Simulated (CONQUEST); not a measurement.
**Energy of MnBr2 along an even scaling of the cell**

System: MnBr2 (P-3m1, 6 atoms in the cell).
Method: Kohn-Sham DFT of a periodic cell, PBE, PseudoDojo NC PBE, spin-polarised (CONQUEST 1.3).

The 7 runs differ only in the geometry, by an even scaling of the cell at fixed fractional positions. The structure derives from an entry of the Crystallography Open Database.

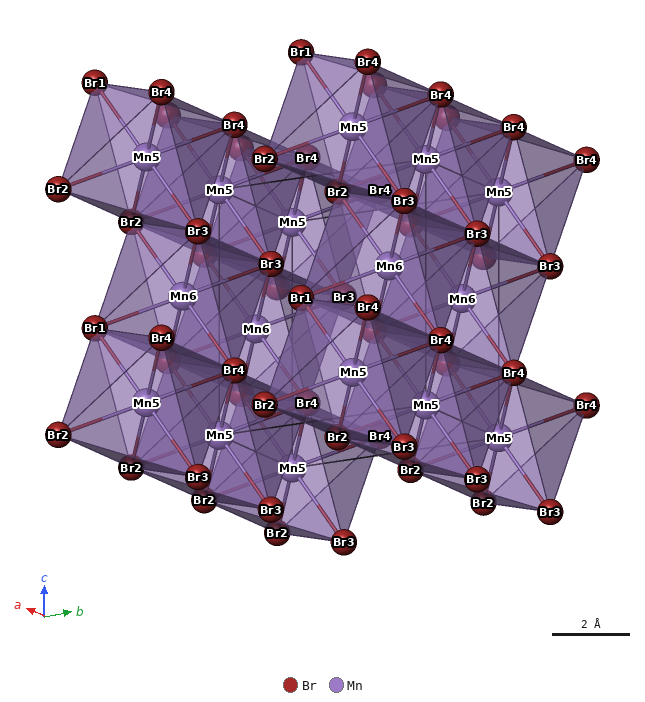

Figure 1. The structure of run 4 (polyhedral view of the cell of the calculation, repeated 2 × 1 × 1, seen at an oblique angle; polyhedra are completed across the faces of the cell; atoms are numbered from 1 in the order of the input).

**Input of run 4**
```
IO.Title MnBr2
IO.Coordinates coords.dat
IO.FractionalAtomicCoords T
IO.Iprint 2
IO.Iprint_init 1
General.NumberOfSpecies 2
General.PseudopotentialType hamann
AtomMove.TypeOfRun static
AtomMove.FullStress T
Grid.PointsAlongX 40
Grid.PointsAlongY 72
Grid.PointsAlongZ 72
DM.SolutionMethod diagon
Diag.MPMesh T
Diag.GammaCentred T
Diag.MPMeshX 7
Diag.MPMeshY 5
Diag.MPMeshZ 4
Diag.kT 0.00183747
minE.SCTolerance 1e-6
SC.MaxIters 100
IO.AtomChargeOutput T
Spin.SpinPolarised T
Spin.FixSpin F
SC.LinearMixingFactor 0.3
SC.MaxPulay 8
%block ChemicalSpeciesLabel
1 79.900 Br
2 54.940 Mn
%endblock
%block Br
Atom.SpinNeUp 3.5000
Atom.SpinNeDn 3.5000
%endblock
%block Mn
Atom.SpinNeUp 9.5000
Atom.SpinNeDn 5.5000
%endblock
```

Command:
```bash
OMP_NUM_THREADS=1 Conquest
```

Lattice vectors (Å) and fractional positions of run 4:
```
   3.820000    0.000000    0.000000
   0.000000    6.190000    0.000000
   0.000000    0.000000    6.616434
Br  0.000000  0.750000  0.333333
Br  0.500000  0.750000  0.833333
Br  0.000000  0.250000  0.666667
Br  0.500000  0.250000  0.166667
Mn  0.000000  0.000000  0.000000
Mn  0.500000  0.000000  0.500000
```

Run 2 has the same physical settings and fractional positions; its lattice vectors (Å) are:
```
   3.768372    0.000000    0.000000
   0.000000    6.106341    0.000000
   0.000000    0.000000    6.527012
```

**Results, with one run withheld**

| run | volume per atom (Å³) | free energy per atom, from the lowest run given (meV) | pressure (GPa) | gap on the mesh (eV) |
| --- | --- | --- | --- | --- |
| 1 | 24.511 | 37.70 | 5.13 | 1.27 |
| 2 | 25.032 | ? | ? | ? |
| 3 | 25.554 | 12.31 | 2.72 | 1.44 |
| 4 | 26.075 | 5.14 | 1.69 | 1.51 |
| 5 | 26.597 | 1.23 | 0.75 | 1.58 |
| 6 | 27.118 | 0.00 | −0.02 | 1.65 |
| 7 | 27.640 | 1.49 | −0.84 | 1.71 |

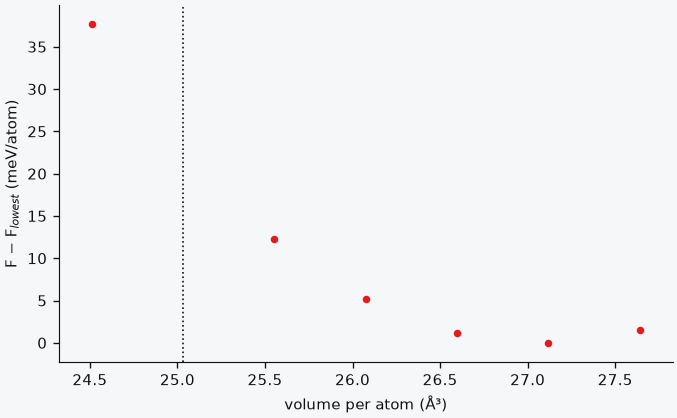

Figure 2. Free energy per atom of the runs given; the dotted line marks run 2.

What should run 2 give?

A cubic polynomial in V^(−2/3) (the Birch–Murnaghan form), fitted to the 6 runs given, misses them by at most 0.05 meV per atom. With x = V^(−2/3) − 0.11332 Å⁻², it reads F = 3.7978 + 3111.4 x + 6.4875e+05 x² + 1.9048e+06 x³ (meV per atom). At run 2 it gives 23.03 meV per atom, and the run itself gives 23.04. The slope of the fit gives a pressure −dF/dV of 3.88 GPa there, and the run prints 3.88 GPa. The fit has its minimum at 27.079 Å³ per atom, where V d²F/dV² gives 41.1 GPa. Cell shape and fractional positions are held, so this is the stiffness under even scaling; the relaxed bulk modulus wasn't computed and can be far lower in a crystal of layers, chains or molecules like this one. The gap on the mesh goes, without turning, from 1.27 eV in run 1 to 1.71 eV in run 7; run 2 has 1.36 eV. These are gaps of this functional on this mesh, which can miss the band edges; they aren't the measured gap.

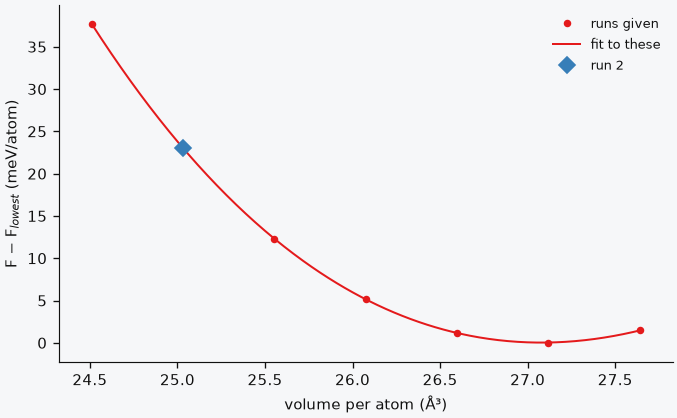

Figure 3. The fit and the withheld run.

**Some lines of the output (run 2)**
```
[...]
      Using Fermi-Dirac smearing
          Free Energy (E-TS)               :      -280.873134216146525 Ha
          DFT Total Energy                 :      -280.896577803474202 Ha
          Free Energy (E-TS)               :      -280.886760226472006 Ha
          DFT Total Energy                 :      -280.903797232424779 Ha
          DFT Total Energy                 :      -280.903729450654907 Ha
          DFT Total Energy                 :      -280.905375364154224 Ha
          DFT Total Energy                 :      -280.905470478640382 Ha
          DFT Total Energy                 :      -280.905474891800282 Ha
          DFT Total Energy                 :      -280.905475921827133 Ha
          DFT Total Energy                 :      -280.905477383446737 Ha
      |* DFT total energy        =      -280.905477383446737 Ha
    force: Average pressure:      3.88272386 GPa
```

Notes: With a small basis of atomic orbitals these values can differ much from converged plane-wave results.

Time and hardware: 7 timed runs behind this (PBE equation of state) needed 70 to 82 s of wall time each (median 79 s), on one thread of Intel Xeon 6975P-C (Granite Rapids). The hosts were shared with other jobs, which can slow a run.
